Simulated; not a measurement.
A series of calculations on RbBr

Part 1: A change

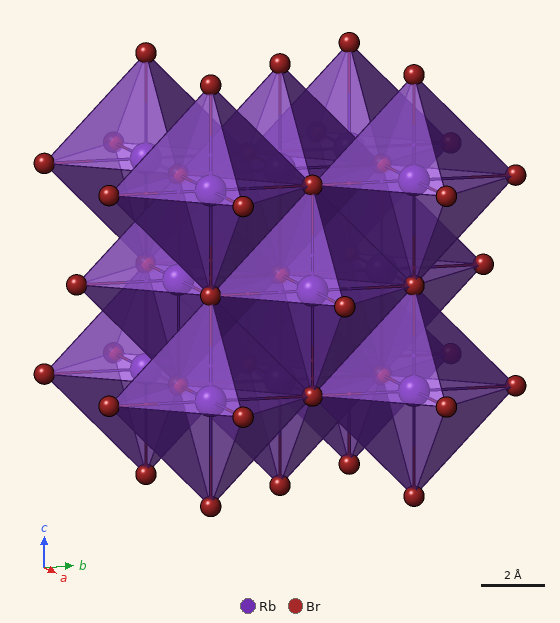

The starting point is a symmetric starting cell of RbBr. Style: polyhedral. Shown: the conventional cell (4 times the calculation's cell), slightly off an axis. Lengths and directions refer to the drawn axes.

All numbers below come from DFT PBE, scalar-relativistic, plane waves, PAW. Settings: plane-wave cutoff 420 eV; k-point mesh 6 × 6 × 6; occupations gaussian; smearing width 0.02 eV; no spin polarisation.

The variant: The cell is strained by −2.9 % along b and +0.1 % across it (volume −2.6 %), the atoms keeping their fractional coordinates. No relaxation follows. The starting cell wasn't computed here and needn't be at equilibrium, so the pressure needn't be due to the change alone.

Question: What is the effect?

Answer: Some distances before and after: Br–Rb 3.428 → 3.329 to 3.432 Å. The space group (tolerance 0.01 Å) goes from Fm-3m (No. 225) to I4/mmm (No. 139). The pressure is 1.5 GPa (not all of it need come from the change, since the unchanged cell can be under pressure at this level too). The principal stresses (compression positive) are 2.3 GPa along b and 1.1 GPa across it. All forces vanish by symmetry.

The changed structure in the same view:

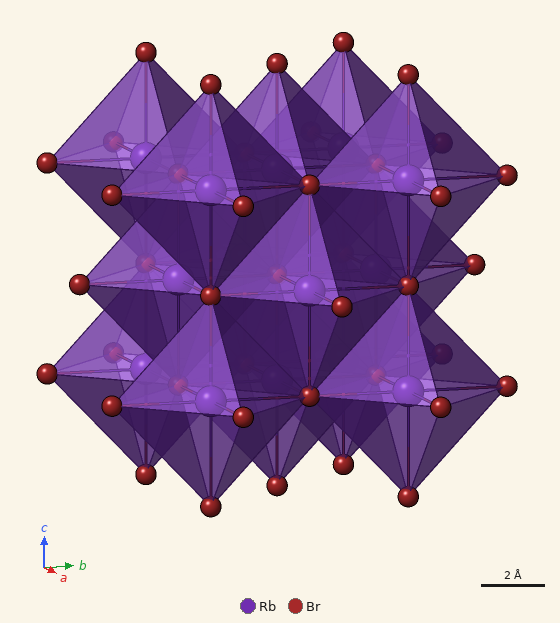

Part 2: A change

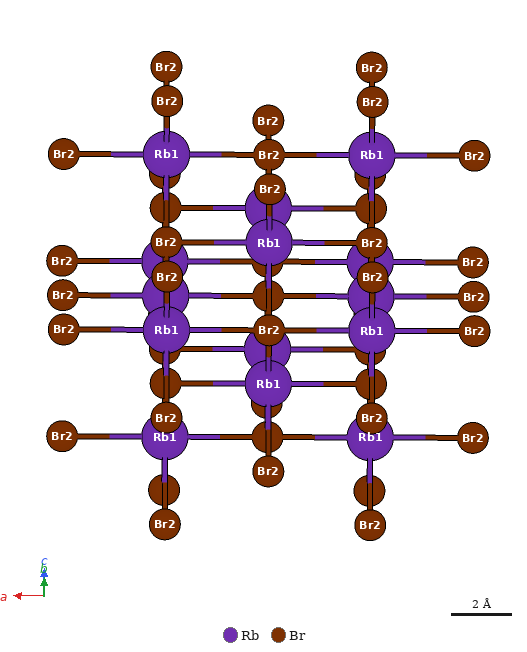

Reference structure: a symmetric starting cell of RbBr. The picture is a ball-and-stick view of the conventional cell (4 times the calculation's cell), seen from a free direction. Lengths and directions refer to the drawn axes.

Theory: DFT PBE, scalar-relativistic, plane waves, PAW. Settings: plane-wave cutoff 420 eV; k-point mesh 6 × 6 × 6; occupations gaussian; smearing width 0.02 eV; no spin polarisation.

The variant: All lengths are scaled by +4.7 % (volume +14.9 %), the atoms keeping their fractional coordinates. No relaxation follows. The starting cell wasn't computed here and needn't be at equilibrium, so the pressure needn't be due to the change alone.

What does the calculation give for the changed structure?

Answer. Among the bonded contacts that change: Br–Rb 3.427 → 3.590 Å. The space group stays Fm-3m (No. 225). The pressure is −0.7 GPa (not all of it need come from the change, since the unchanged cell can be under pressure at this level too). All forces vanish by symmetry.

Drawn alike, the variant:

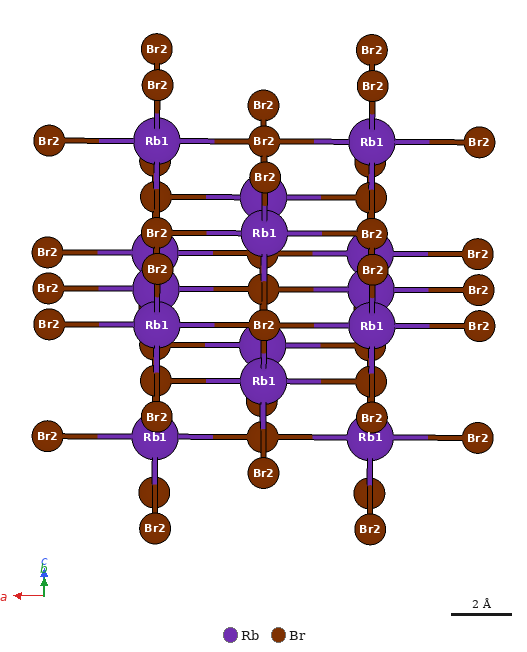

Part 3: Distortion

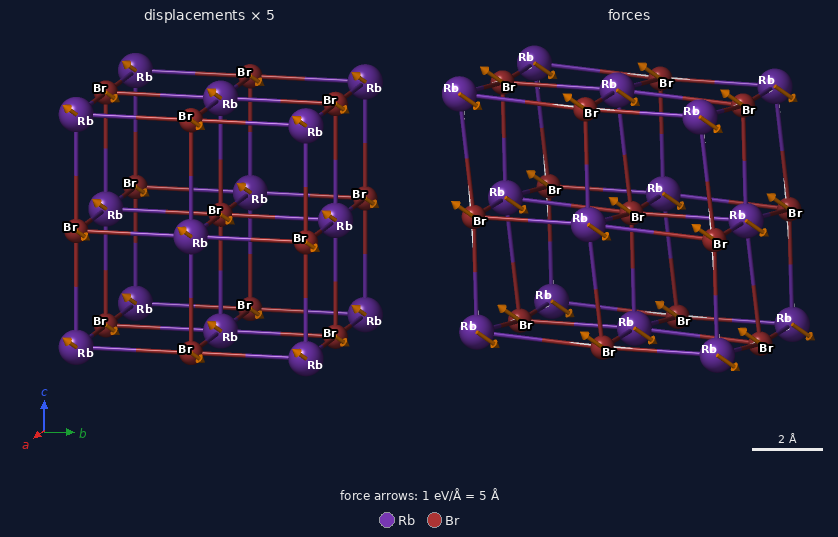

Left: a symmetric starting cell of RbBr, with orange arrows for the displacements applied to it (without the part that the change of the cell carries along). Right: the displaced structure with the computed forces. Besides, the cell is strained by +15.2 % along [1 −1 1] and −2.8 % across it (volume +8.7 %). The picture is a ball-and-stick view of the conventional cell (4 times the calculation's cell), seen slightly off an axis. Lengths and directions refer to the drawn axes.

Method: DFT PBE, scalar-relativistic, plane waves, PAW. Set-up: plane-wave cutoff 420 eV; k-point mesh 6 × 6 × 6; occupations gaussian; smearing width 0.02 eV; no spin polarisation.

Describe the distortion and the response.

Atoms are displaced by 0.12 Å relative to the cell: Br 0.12 Å along [−1 1 −1], Rb 0.12 Å along [1 −1 1]. No relaxation follows. The starting cell wasn't computed here and needn't be at equilibrium, so the pressure needn't be due to the change alone. Among the bonded contacts that change: Br–Rb 3.428 → 3.404 to 3.700 Å. The space group (tolerance 0.01 Å) goes from Fm-3m (No. 225) to R3m (No. 160). The pressure is −0.1 GPa (not all of it need come from the change, since the unchanged cell can be under pressure at this level too). The principal stresses (compression positive) are −1.4 GPa along [1 −1 1] and 0.6 GPa across it. The largest forces, 0.19 eV/Å, act on Rb and Br; on the Rb atom it points along [−1 1 −1]. The forces point straight back along the displacements (cosine −1.00).

Run times: 3 timed runs behind this (PBE single point; inputs of 2 atoms) took 0.89 to 2.3 s of wall time each, on one thread (processor not recorded). The program was a development build.
